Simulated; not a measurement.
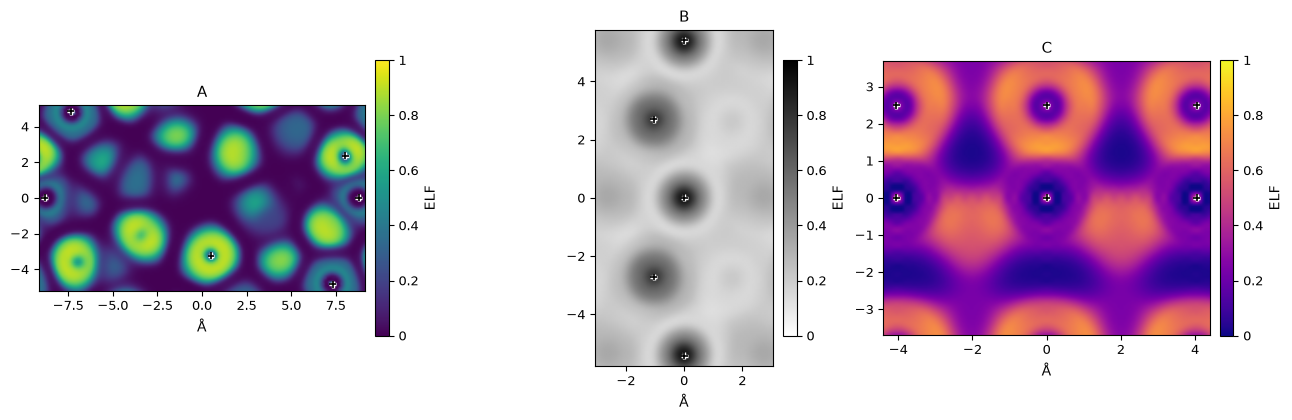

The ELF of 3 systems, each on a plane through atoms (crosses mark nuclei in the plane).

Theory: DFT PBE, scalar-relativistic, plane waves, PAW.

System 1: CdAu, the (100) plane of the conventional cell. Space group P2₁3; started from the FeSi (B20)_198 prototype, which need not be the ambient phase.

```
Cd Au
1.0
     5.41980    0.00000    0.00000
     0.00000    5.41980    0.00000
     0.00000    0.00000    5.41980
Cd Au
4 4
Direct
  0.15437 0.15437 0.15437
  0.34563 0.84563 0.65437
  0.65437 0.34563 0.84563
  0.84563 0.65437 0.34563
  0.84679 0.84679 0.84679
  0.65321 0.15321 0.34679
  0.34679 0.65321 0.15321
  0.15321 0.34679 0.65321
```

System 2: TlCl$_{2}$, the (111) plane of the conventional cell. Space group I4₁/a; a structure from a database of computed crystals, not necessarily the ambient phase; started from the database_88 prototype, which need not be the ambient phase.

System 3: GaAs, the (010) plane of the conventional cell. Space group P6₃mc; a structure from a database of computed crystals, not necessarily the ambient phase.

```
Ga As
1.0
     4.04920    0.00000    0.00000
    -2.02460    3.50671    0.00000
     0.00000    0.00000    6.67298
Ga As
2 2
Cartesian
  0.0000 2.3378 6.6724
  2.0246 1.1689 3.3359
  0.0000 2.3378 2.4963
  2.0246 1.1689 5.8328
```

Q: Match each panel to its system.

A: Panel A is system 2, TlCl$_{2}$: the plane holds Tl and Cl. Tl–Cl (2.49 Å): the ELF peaks at about 0.80 in the valence shell of Cl, 0.8 Å from its nucleus, and drops to about 0.20 between the two atoms; no shared electron pair shows on this line. Panel B is system 1, CdAu: the plane holds Cd and Au. Cd–Au (2.90 Å): the ELF is about 0.20 at the midpoint: no shared electron pair shows on this line. Panel C is system 3, GaAs: the plane holds Ga and As. Ga–As (2.50 Å): the ELF peaks at about 0.80 between the atoms (a covalent bond).

Run times: 3 timed runs behind this (PBE cell relaxation; inputs of 4 to 12 atoms) took 1.7 to 4.7 min of wall time each, on one thread of Arm Neoverse V1 or Arm Neoverse V2. Launch command: `dft run input.yaml --threads 1 --pin off --max-ram 2560MiB --backend cpu --events-out ev --progress --plain --runs-dir out`. The hosts were shared, so the times are rough. The program was a development build.
